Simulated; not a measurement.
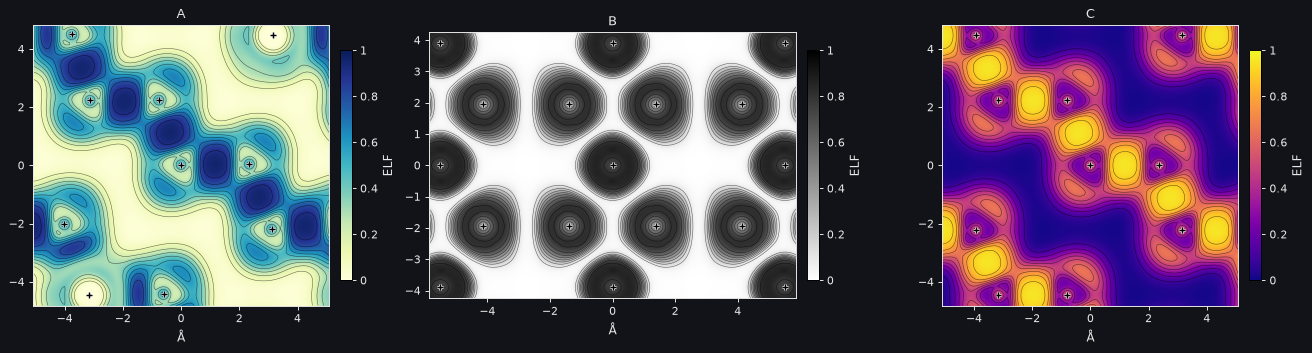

The electron localisation function of 3 systems, each on a plane through atoms (crosses mark nuclei in the plane).

Theory: DFT PBE, scalar-relativistic, plane waves, PAW.

System 1: CaF₂, the (110) plane of the conventional cell. Space group Fm-3m.

```cif
data_structure
_symmetry_space_group_name_H-M 'P 1'
_symmetry_Int_Tables_number 1
_cell_length_a 5.5104
_cell_length_b 5.5104
_cell_length_c 5.5104
_cell_angle_alpha 90.000
_cell_angle_beta 90.000
_cell_angle_gamma 90.000
_cell_volume 167.32
loop_
_atom_site_label
_atom_site_type_symbol
_atom_site_fract_x
_atom_site_fract_y
_atom_site_fract_z
_atom_site_occupancy
Ca1 Ca 0.00000 0.00000 0.00000 1
Ca2 Ca 0.50000 0.50000 0.00000 1
Ca3 Ca 0.50000 0.00000 0.50000 1
Ca4 Ca 0.00000 0.50000 0.50000 1
F1 F 0.25000 0.25000 0.25000 1
F2 F 0.75000 0.75000 0.25000 1
F3 F 0.75000 0.25000 0.75000 1
F4 F 0.25000 0.75000 0.75000 1
F5 F 0.75000 0.25000 0.25000 1
F6 F 0.25000 0.75000 0.25000 1
F7 F 0.25000 0.25000 0.75000 1
F8 F 0.75000 0.75000 0.75000 1
```

System 2: TlSi₃₁ (cell with a defect), the (010) plane of the calculation cell. The program warned that a starting moment wasn't kept; spin-polarised.

```xyz
32
Lattice="5.4701 -5.4701 5.4701 -5.4701 5.4701 5.4701 -5.4701 -5.4701 -5.4701" Properties=species:S:1:pos:R:3 pbc="T T T"
Tl   -9.5559   -1.3567    1.3798
Si   -6.8040   -1.3776    4.1303
Si   -4.0967   -1.3710    6.8373
Si   -1.3951   -9.5437    1.3715
Si   -4.1041   -4.0761   -1.3381
Si   -1.3893   -1.3697    9.5447
Si   -4.0969   -6.8409    1.3670
Si   -1.3898   -4.1343    1.3684
Si    1.3774   -4.1394    4.1347
Si   -1.3309   -6.8365    4.0702
Si   -6.8006   -4.1384    1.3716
Si   -4.0967   -1.3709    1.3673
Si   -4.0927   -4.0733    4.0687
Si   -1.3943   -1.3666    4.1338
Si   -1.3330   -4.0771    6.8305
Si   -4.0964    1.3356    4.0737
Si   -5.5841    2.6106    5.3498
Si   -2.6182    2.6061    8.3176
Si   -5.4461   -2.7411    5.4883
Si   -2.7305   -0.0218    0.0207
Si   -0.1197    0.1115    2.8485
Si   -2.7482   -2.7425    8.1861
Si    0.0245   -2.7196    5.4671
Si   -2.7487   -5.4926   -0.0043
Si    0.0261   -5.4751    2.7169
Si   -2.7481   -8.1874    2.7337
Si   -2.7476   -0.0046    5.4903
Si   -5.4676   -2.7190    0.0190
Si   -5.4438   -5.4915    2.7332
Si   -2.7303   -2.7173    2.7162
Si   -2.6176   -5.3594    5.3449
Si   -5.4683   -0.0229    2.7153
```

System 3: Si, the (010) plane of the calculation cell. Space group Fd-3m; a structure from a database of computed crystals, not necessarily the ambient phase.

```
CELL_PARAMETERS angstrom
5.47009 -5.47009 5.47009
-5.47009 5.47009 5.47009
-5.47009 -5.47009 -5.47009
ATOMIC_POSITIONS crystal
Si 0.25000 0.00000 0.00000
Si 0.50000 0.00000 0.75000
Si 0.75000 0.00000 0.50000
Si 0.00000 0.25000 0.00000
Si 0.25000 0.25000 0.75000
Si 0.00000 0.00000 0.25000
Si 0.75000 0.50000 0.00000
Si 0.50000 0.25000 0.50000
Si 0.75000 0.25000 0.25000
Si 0.00000 0.50000 0.75000
Si 0.50000 0.75000 0.00000
Si 0.25000 0.50000 0.50000
Si 0.75000 0.75000 0.75000
Si 0.50000 0.50000 0.25000
Si 0.00000 0.75000 0.50000
Si 0.25000 0.75000 0.25000
Si 0.25000 0.00000 0.25000
Si 0.50000 0.00000 0.00000
Si 0.75000 0.00000 0.75000
Si 0.00000 0.25000 0.25000
Si 0.25000 0.25000 0.00000
Si 0.00000 0.00000 0.50000
Si 0.75000 0.50000 0.25000
Si 0.50000 0.25000 0.75000
Si 0.75000 0.25000 0.50000
Si 0.00000 0.50000 0.00000
Si 0.50000 0.75000 0.25000
Si 0.25000 0.50000 0.75000
Si 0.75000 0.75000 0.00000
Si 0.50000 0.50000 0.50000
Si 0.00000 0.75000 0.75000
Si 0.25000 0.75000 0.50000
```

Q: Which map belongs to which system?

A: Panel A is system 2, TlSi₃₁: the plane holds Tl and Si. Si–Si (2.35 Å): the ELF peaks at about 0.95 between the atoms. Panel B is system 1, CaF₂: the plane holds Ca and F. Ca–F (2.39 Å): the ELF is about 0.05 at the midpoint (a closed-shell, largely ionic contact). Panel C is system 3, Si: the plane holds Si. Si–Si (2.37 Å): the ELF peaks at about 0.95 between the atoms (a shared electron pair).

Wall time of the runs: PBE cell relaxation (3 atoms), 2.6 s on 4 threads of Arm Neoverse V1; PBE single point (32 atoms), 23 s on 4 threads of Intel Xeon at 2.5 GHz (Skylake/Cascade Lake); PBE relaxation (32 atoms), 7.5 min on 4 threads of Intel Xeon at 2.5 GHz (Skylake/Cascade Lake). Launch command of the longest: `dft run input.yaml --threads 4 --pin off --max-ram 8192MiB --backend cpu --events-out ev --progress --plain --runs-dir out`. This isn't a like-for-like benchmark. The hosts were shared with other jobs. The program was a development build.
